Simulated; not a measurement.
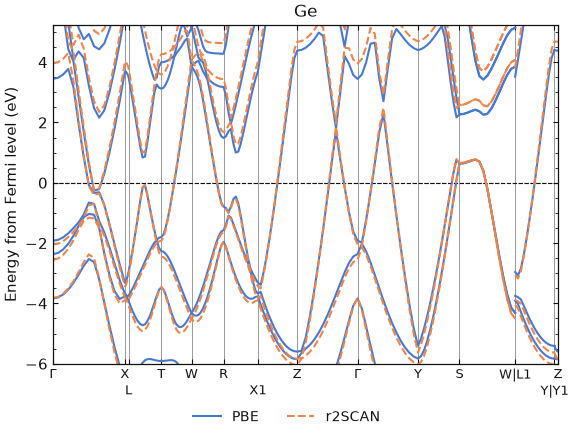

Band structures of Ge, space group Imma, 2 atoms in the primitive cell (a = 3.91 Å, b = 3.91 Å, c = 3.91 Å, α = 100.77°, β = 94.74°, γ = 136.93°), by two methods on the same cell. Each is counted from its own Fermi level.

How do the methods compare?

Answer. Both give a metal. Levels within 1 eV of the Fermi level differ by 0.04 eV on average and by 0.17 eV at most (between L and T). Filled levels 1 to 5 eV under it lie 0.11 eV deeper on average in r2SCAN than in PBE.

Settings. PBE: built-in PAW, no spin polarisation, no spin-orbit coupling, 11×11×11 k mesh, 420 eV cutoff, Fermi-Dirac smearing of 0.05 eV. r2SCAN: built-in PAW, no spin polarisation, no spin-orbit coupling, 8×8×8 k mesh, 500 eV cutoff, Fermi-Dirac smearing of 0.05 eV.

In reduced coordinates of the cell that was run, X is (0.323, 0.323, −0.323), L is (0.295, 0.352, −0.295), T is (0, 0.5, 0), W is (0.25, 0.25, 0.25), R is (0.5, 0, 0), X1 is (0.677, −0.323, 0.323), Z is (0.5, −0.5, 0.5), Y is (−0.472, 0.472, 0.472), S is (0, 0, 0.5), L1 is (−0.295, 0.648, 0.295) and Y1 is (0.472, −0.472, 0.528). This isn't the form of Ge at room conditions, which is diamond. r2SCAN: the PAW data sets were made with another functional. r2SCAN: the k mesh is thin for a metal, so its Fermi level is uncertain by some hundredths of an eV.

Wall-clock times with 2 atoms in the input: PBE band structure, 9.2 s; r2SCAN band structure, 12 s. They ran on 2 threads of Intel Xeon at 2.7 GHz. Launch command: `dft run input.yaml --threads 2 --pin off --max-ram 5632MiB --backend cpu --events-out ev --progress --plain --runs-dir out`. This isn't a like-for-like benchmark. The hosts were shared, so the times are rough. The program was a development build.
